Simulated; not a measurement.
**LiSi32 (cell charge +1, with a compensating background) (cell with a defect): density, localisation and related maps**

The calculation's input:

```
crystal:
  lattice:
    - [-5.7769209609, 3.3353068718, 6.3650226989]
    - [5.7769209609, -3.3353068718, 6.3650226989]
    - [3.8512806405, 6.6706137437, -6.3650226989]
  atoms:
    - { symbol: Si, position: [0.2397988032, 0.0731321366, 0.25] }
    - { symbol: Si, position: [0.7397988032, 0.5731321366, 0.25] }
    - { symbol: Si, position: [0.1147988032, 0.4481321366, 0.5] }
    - { symbol: Si, position: [0.6147988032, 0.9481321366, 0.5] }
    - { symbol: Si, position: [0.4897988032, 0.3231321366, 0.75] }
    - { symbol: Si, position: [0.9897988032, 0.8231321366, 0.75] }
    - { symbol: Si, position: [0.8647988032, 0.1981321366, 0.0] }
    - { symbol: Si, position: [0.3647988032, 0.6981321366, 1.0] }
    - { symbol: Si, position: [0.3231321366, 0.4897988032, 0.25] }
    - { symbol: Si, position: [0.8231321366, 0.9897988032, 0.25] }
    - { symbol: Si, position: [0.1981321366, 0.8647988032, 0.5] }
    - { symbol: Si, position: [0.6981321366, 0.3647988032, 0.5] }
    - { symbol: Si, position: [0.5731321366, 0.7397988032, 0.75] }
    - { symbol: Si, position: [0.0731321366, 0.2397988032, 0.75] }
    - { symbol: Si, position: [0.9481321366, 0.6147988032, 1.0] }
    - { symbol: Si, position: [0.4481321366, 0.1147988032, 0.0] }
    - { symbol: Si, position: [0.4268678634, 0.2602011968, 0.25] }
    - { symbol: Si, position: [0.9268678634, 0.7602011968, 0.25] }
    - { symbol: Si, position: [0.3018678634, 0.6352011968, 0.5] }
    - { symbol: Si, position: [0.8018678634, 0.1352011968, 0.5] }
    - { symbol: Si, position: [0.6768678634, 0.5102011968, 0.75] }
    - { symbol: Si, position: [0.1768678634, 0.0102011968, 0.75] }
    - { symbol: Si, position: [0.0518678634, 0.3852011968, 0.0] }
    - { symbol: Si, position: [0.5518678634, 0.8852011968, 1.0] }
    - { symbol: Si, position: [0.5102011968, 0.6768678634, 0.25] }
    - { symbol: Si, position: [0.0102011968, 0.1768678634, 0.25] }
    - { symbol: Si, position: [0.3852011968, 0.0518678634, 0.5] }
    - { symbol: Si, position: [0.8852011968, 0.5518678634, 0.5] }
    - { symbol: Si, position: [0.7602011968, 0.9268678634, 0.75] }
    - { symbol: Si, position: [0.2602011968, 0.4268678634, 0.75] }
    - { symbol: Si, position: [0.1352011968, 0.8018678634, 1.0] }
    - { symbol: Si, position: [0.6352011968, 0.3018678634, 0.0] }
    - { symbol: Li, position: [0.1148317365, 0.1243382879, -0.0092656008] }
total_charge: 1
basis:
  ecutwfc: 420
  xc_grid: 2
kpoints:
  mp_grid: { grid: [2, 2, 2], shift: [0.5, 0.5, 0.5] }
hamiltonian:
  xc: pbe
scf:
  occupations: { method: gaussian, width: 0.02 }
output:
  forces: true
  stress: false
  eigenvalues: true
  write_density: true
  write_potential: true
  elf: true
  volumetric_format: npy
relax:
  adjacent_minimum: "off"
  f_tol: 0.02
  max_steps: 60
```

Launched as:

```sh
dft run input.yaml --threads 4 --pin off --max-ram 10240MiB --backend cpu --events-out ev --progress --plain --runs-dir out
```

The fields are those of the run's last geometry, not of the input's.

The calculation used an electronic-structure code, DFT PBE, scalar-relativistic, plane waves, PAW.

In a PAW calculation such maps are meaningful between the atoms, not at the nuclei.

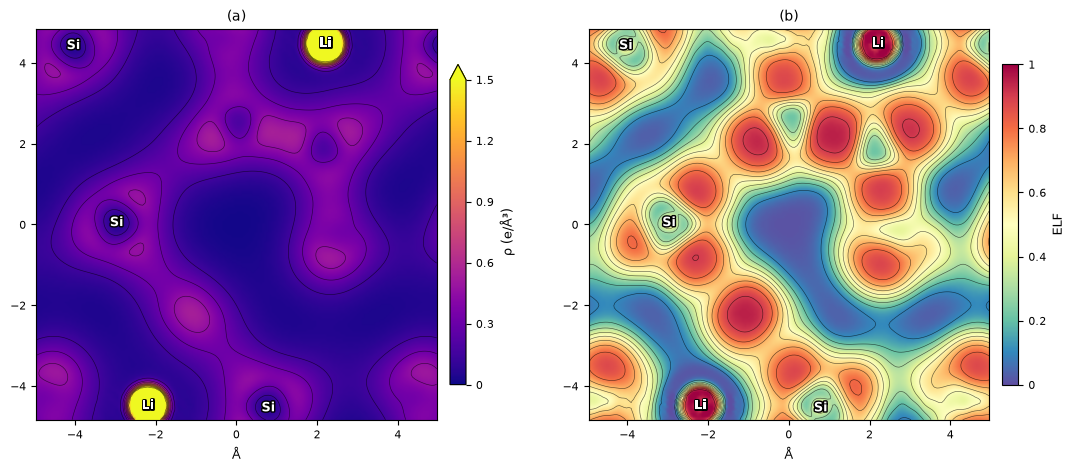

Figure 1. (a) valence pseudo-density; (b) electron localisation function on the (011̄) plane of the calculation cell.

What do the fields say about this system?

- The plane passes through Si and Li nuclei.
- Atoms just off the plane (Si, 0.4 Å away) can leave unmarked features too.
- Li–Si (2.98 Å): ρ is about 0.15 e/Å³ halfway, with its minimum of 0.07 e/Å³ about 1.0 Å from Li; the ELF peaks at about 0.65 in the valence shell of Si, 0.9 Å from its nucleus, and is about 0.40 at the midpoint.
- Between the atoms the lowest density in this plane is 0.01 e/Å³.
- The features right at Li lie inside the PAW spheres, where the map follows smoothed inner orbitals and isn't to be read closely.

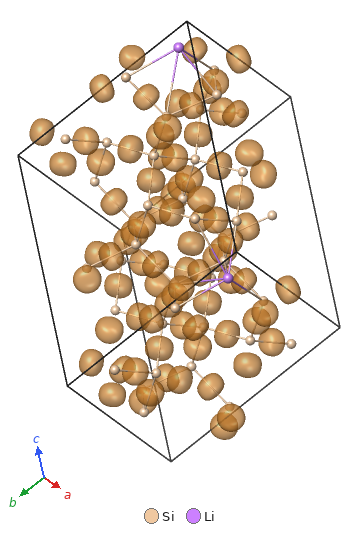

Figure 2. Isosurface of the electron localisation function at 0.85 (orange), seen at an oblique angle. Only the valence region is drawn (cores and ρ < 0.01 e/Å³ removed). Sticks mark near contacts.

What do the ELF domains correspond to?

At this value the surface marks out 64 regions between bonded Si–Si atoms (shared pairs), counted in one cell of 33 atoms. Regions shared between cells count once.


Si–Si (2.35 Å): the ELF peaks at about 0.95 between the atoms. Li–Si (2.58 Å): the ELF peaks at about 0.55 in the valence shell of Si, 1.0 Å from its nucleus, and is about 0.50 at the midpoint.

Metal or insulator at this level of theory?

It is gapped, with a Kohn–Sham gap of 0.96 eV on the k-point mesh, an upper bound to the gap of this method.

Cost: a run of the PBE relaxation behind this (33 atoms in its input) needed 35 s (wall time) on 4 threads of Arm Neoverse V2, with a peak memory of 1.4 GiB. The host was shared, so the time is rough. The program was a development build.
